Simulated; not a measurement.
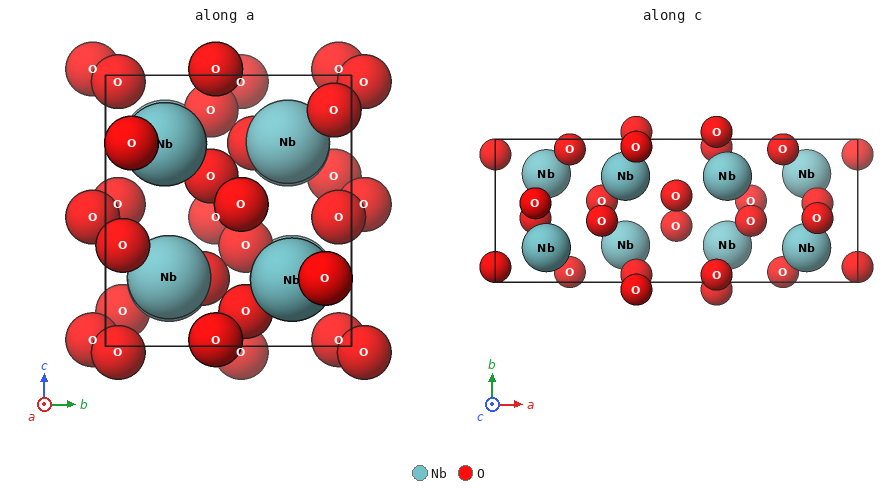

The crystal in a spheres-only representation, seen along the a axis and along the c axis. Thin lines show the conventional unit cell, with boundary atoms drawn in all their periodic places.

Nb$_{2}$O$_{5}$, space group C2/c (No. 15), a = 12.79 Å, b = 4.89 Å, c = 5.55 Å, α = 90.00°, β = 104.36°, γ = 90.00°.

Theory: DFT PBEsol, scalar-relativistic, plane waves, PAW. Numerical settings: an energy cutoff of 420 eV, k-points about 0.29 Å⁻¹ apart, no spin polarisation.

### Classify it as metallic or gapped, with the value.

A semiconductor at this level, with a gap of 2.66 eV on the k-mesh (the true edges may lie between mesh points, so the gap can be somewhat smaller).

### What is the optical dielectric constant?

ε∞ averages 6.3.

Origin of the cell: a structure as deposited in the Crystallography Open Database. Earlier steps of the study, as a rule a relaxation of our own, may have changed the cell and positions, so they can lie some per cent off the listed ones. It was the input of a calculation with the program.

The PBEsol phonon run behind this took 12 min of wall time on 4 threads of Arm Neoverse V1, with a peak memory of 3.9 GiB. Launch command: `dft run input.yaml --threads 4 --pin off --max-ram 12288MiB --backend cpu --events-out ev --progress --plain --runs-dir out`. The host was shared, and the program was a development build.
